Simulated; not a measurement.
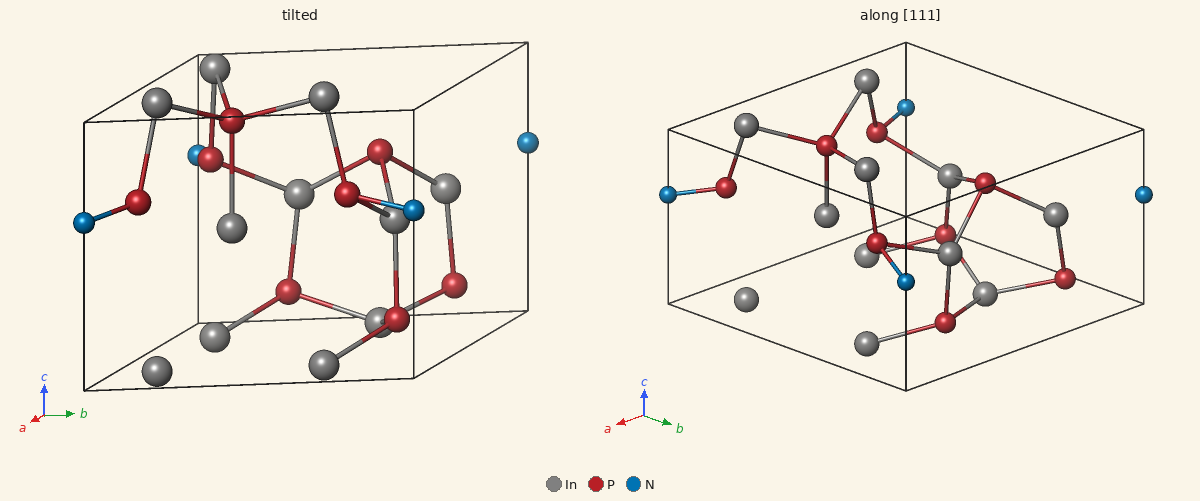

Ball-and-stick model, viewed slightly off an axis and along [111]. Thin lines show the conventional unit cell, with boundary atoms drawn in all their periodic places.

Chemical formula In$_{8}$P$_{8}$N. The lattice is primitive hexagonal and the space group P3m1 (No. 156). Atoms per cell: 17 (8 In, 8 P, 1 N). N is surrounded by three P in a trigonal planar arrangement. Neighbours within bonding distance: In 1 to 4 (mean 3.6) and P 4. The bonds build a three-dimensional framework.

Starting structure: a structure listed in the Materials Project, repeated into a supercell with a point defect put in. The atoms were relaxed in a fixed cell with DFT PBE, scalar-relativistic, plane waves, PAW.

Timing: the PBE relaxation behind this (17 atoms in its input) needed 2.1 min on 4 threads of Intel Xeon at 2.5 GHz (Skylake/Cascade Lake), with a peak memory of 0.54 GiB. The host was shared, and the program was a development build.
